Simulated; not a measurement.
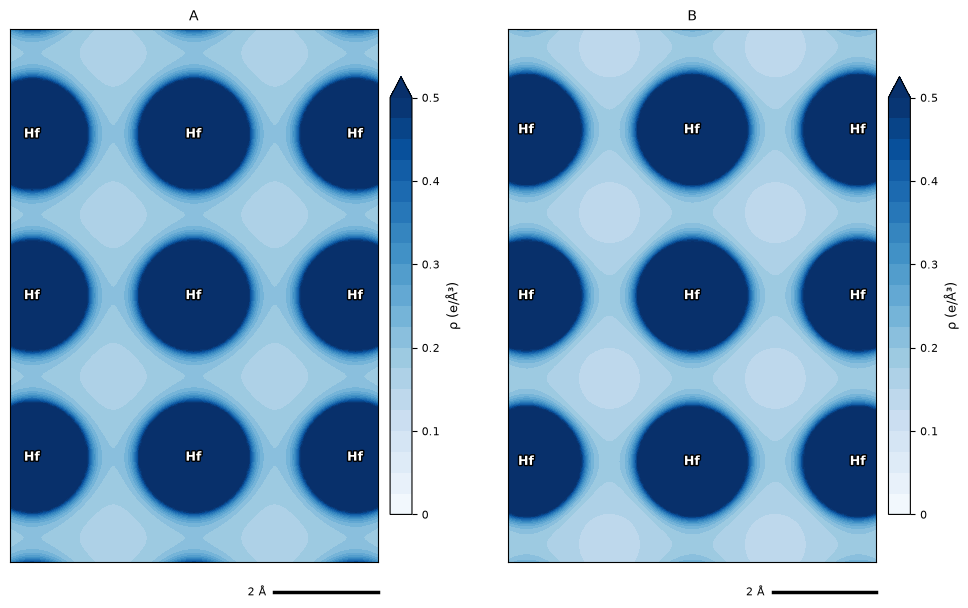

Hf. The valence pseudo-density of two cells that differ in size, on the (101) plane of each (indices in the axes of the calculation cell), at one length scale and on one colour scale: B has 23.2 Å³ an atom and A 21.4.

The calculation used an electronic-structure code, Kohn-Sham DFT of a periodic cell, PBE0, built-in PAW.

In a PAW calculation such maps are meaningful between the atoms, not at the nuclei.

The larger cell:

```xyz
1
Lattice="0.0000 2.2635 2.2635 2.2635 0.0000 2.2635 2.2635 2.2635 0.0000" Properties=species:S:1:pos:R:3 pbc="T T T"
Hf    0.0000    0.0000    0.0000
```

The smaller cell: a = 3.118 Å, b = 3.118 Å, c = 3.118 Å, α = 60.00°, β = 60.00°, γ = 60.00°.

Question: What does the compression do to the bonding and the properties?

Answer: From the larger cell to the smaller, the shortest Hf–Hf contact goes from 3.20 to 3.12 Å, and the density at its midpoint from 0.19 to 0.2 e/Å³; the pressure goes from −1.6 to 6 GPa.

Timing: two timed runs behind this (PBE0 single point) needed 24 s of wall time each, on 2 threads of Arm Neoverse N1. Launch command: `dft run input.yaml --threads 2 --pin off --max-ram 5632MiB --backend cpu --events-out ev --progress --plain --runs-dir out`. The hosts were shared with other jobs. The program was a development build.
